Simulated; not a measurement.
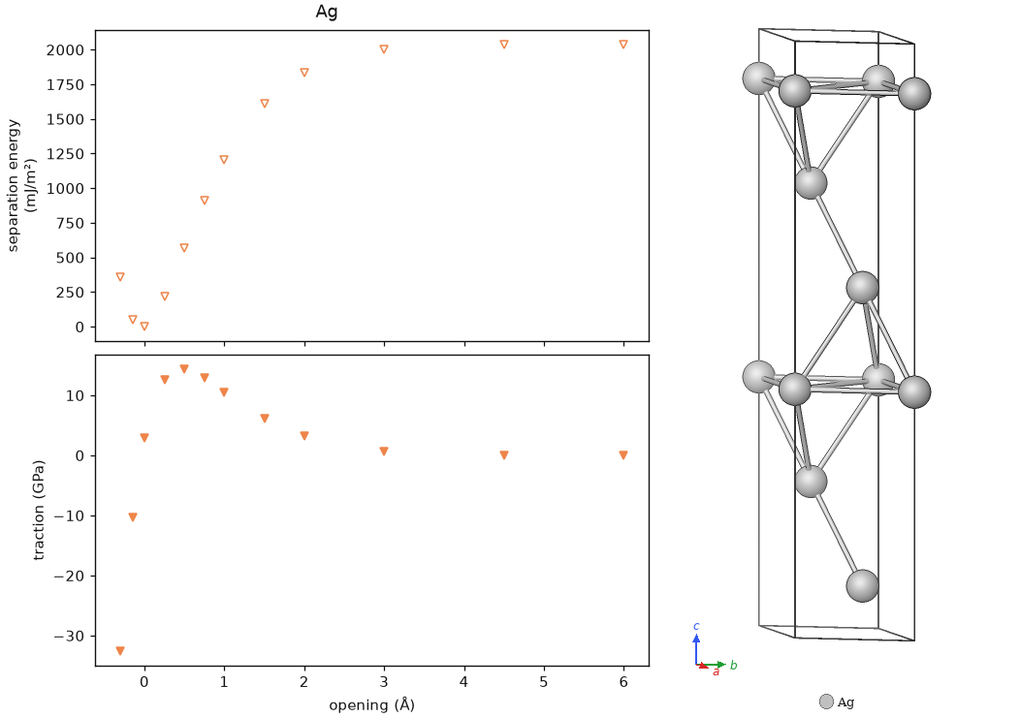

Figure. Separation energy and traction against opening for Ag, space group Fm-3m (No. 225). The cell is drawn beside the plot.

The energy levels off at about 2040 mJ/m², the work of separating the two rigid halves, or 1020 mJ/m² for each new face on average. The energy rises on both sides of the starting structure, which is therefore the lowest of these points. The separation energy is 356.7 mJ/m² at opening −0.30 Å and 2037.7 mJ/m² at 6.00 Å; the lowest computed point is at opening 0.00 Å (0.0 mJ/m²), in a single well. The traction goes from −32.59 GPa at opening −0.30 Å to 0.00 GPa at 6.00 Å, not monotonically, with a high of 14.38 GPa at 0.50 Å. The greatest sampled traction is 14.4 GPa.

How it was computed, with an electronic-structure code: rigid opening of a crystal across a plane by lengthening cell vector c along the normal, one cut a cell, unrelaxed, by plane-wave density functional theory with PAW datasets, free energies less that of the undisturbed cell; scalar-relativistic. Level: PBEsol, no spin polarisation.

wave cutoff 420 eV; k mesh 18×18×4; occupations Gaussian; smearing width 0.15 eV; k shift (0, 0, 0) (mesh steps); start as given; height of the cut 0 (fraction of cell vector c).

Starting cell:
```yaml
crystal:
  lattice:
    - [2.04310, -2.04310, 0.00000]
    - [2.04310, 0.00000, -2.04310]
    - [8.17240, 8.17240, 8.17240]
  atoms:
    - { symbol: Ag, position: [0.66667, 0.66667, 0.08332] }
    - { symbol: Ag, position: [0.00000, 0.00000, 0.91665] }
    - { symbol: Ag, position: [0.33333, 0.33333, 0.24998] }
    - { symbol: Ag, position: [0.66667, 0.66667, 0.58332] }
    - { symbol: Ag, position: [0.00000, 0.00000, 0.41665] }
    - { symbol: Ag, position: [0.33333, 0.33333, 0.74998] }
```

Keep in mind: reference crystal is not relaxed.

Run times: 12 of the runs behind this (PBEsol single point; inputs of 6 atoms) took 17 to 37 s of wall time each (median 20 s), on 2 threads of Arm Neoverse V2. Launch command: `dft run input.yaml --threads 2 --pin off --max-ram 5120MiB --backend cpu --events-out ev --progress --plain --runs-dir out`. The hosts were shared with other jobs. The program was a development build.
